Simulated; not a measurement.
# BaTi₂Bi₂O: what the fields show

Input file:

```
crystal:
  lattice:
    - [4.1694690788, 0.0, 0.0]
    - [0.0, 4.1694690788, 0.0]
    - [0.0, 0.0, 8.8218605874]
  atoms:
    - { symbol: Bi, position: [0.0, 0.0, 0.752436] }
    - { symbol: Bi, position: [0.0, 0.0, 0.247564] }
    - { symbol: Ba, position: [0.5, 0.5, 0.5] }
    - { symbol: Ti, position: [0.5, 0.0, 0.0] }
    - { symbol: Ti, position: [0.0, 0.5, 0.0] }
    - { symbol: O, position: [0.5, 0.5, 0.0] }
hamiltonian:
  xc: pbe
  pseudopotentials: { kind: paw }
kpoints:
  mp_grid: { grid: [7, 7, 3] }
scf:
  occupations: { method: fermi_dirac, width: 0.05 }
output:
  forces: true
  stress: true
  eigenvalues: true
  write_density: true
  write_potential: true
  elf: true
  volumetric_format: npy
```

Command:

```sh
dft run input.yaml --threads 2 --pin off --max-ram 5120MiB --backend cpu --events-out ev --progress --plain --runs-dir out
```

Below, planes, directions and counts refer to the conventional cell (a = 4.17 Å, b = 4.17 Å, c = 8.82 Å, α = 90.00°, β = 90.00°, γ = 90.00°).

Space group P4/mmm; a cell that goes back to a database of computed crystals (as listed there, or changed since), not necessarily the ambient phase; computed pressure about −3 GPa in this cell.

All numbers below come from Kohn-Sham DFT of a periodic cell, PBE, built-in PAW.

Core electrons are frozen (PAW), and the valence fields are smoothed inside the atomic spheres.

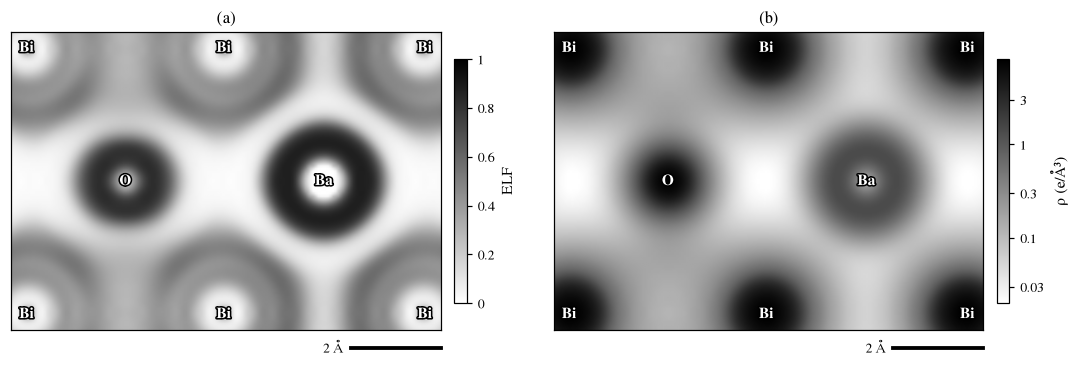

Figure 1. (a) ELF; (b) valence electron density on the (110) plane of the conventional cell.

Question: Describe what can be read from this map.

Answer:
- The plane passes through Bi, Ba and O nuclei.
- Ba–Bi (3.69 Å): ρ is about 0.1 e/Å³ halfway; the ELF peaks at about 0.55 in the valence shell of Bi, 1.4 Å from its nucleus, and drops to about 0.10 between the two atoms (no localised pair shows between them).
- Between the atoms the lowest density in this plane is 0.02 e/Å³.
- The features right at Ba lie inside the PAW spheres, where the map follows smoothed inner orbitals and isn't to be read closely.

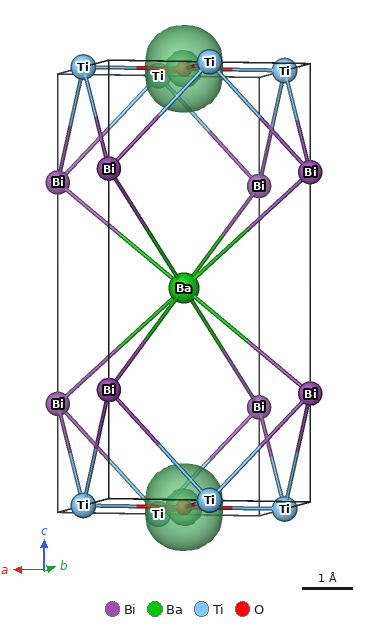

Figure 2. Isosurface of the ELF at 0.7 (green), seen at an oblique angle. Core shells and regions of very low density are left out. Sticks mark near contacts.

Question: Describe the localisation domains.

Answer: At this value the surface marks out one region wrapped around O (its valence shell), counted in one cell of 6 atoms. Any copies at cell faces, edges or corners count once. Along the contacts the grid gives the following. Ti–O (2.08 Å): the ELF peaks at about 0.80 in the valence shell of O, 0.6 Å from its nucleus, and is about 0.15 at the midpoint (no localised pair shows between them). Ti–Bi (3.02 Å): the ELF reaches about 0.50 near the midpoint.

Question: Does the calculation make it a metal, or give it a gap?

Answer: It has no gap at the Fermi level in this calculation; for some compounds with open d or f shells that is a failure of the functional, or of the magnetic order tried, and not a property.

Timing: the PBE single point behind this (6 atoms in its input) took 5.6 s of wall time on 2 threads of Intel Xeon at 2.7 GHz, with a peak memory of 0.54 GiB. The host was shared, and the program was a development build.
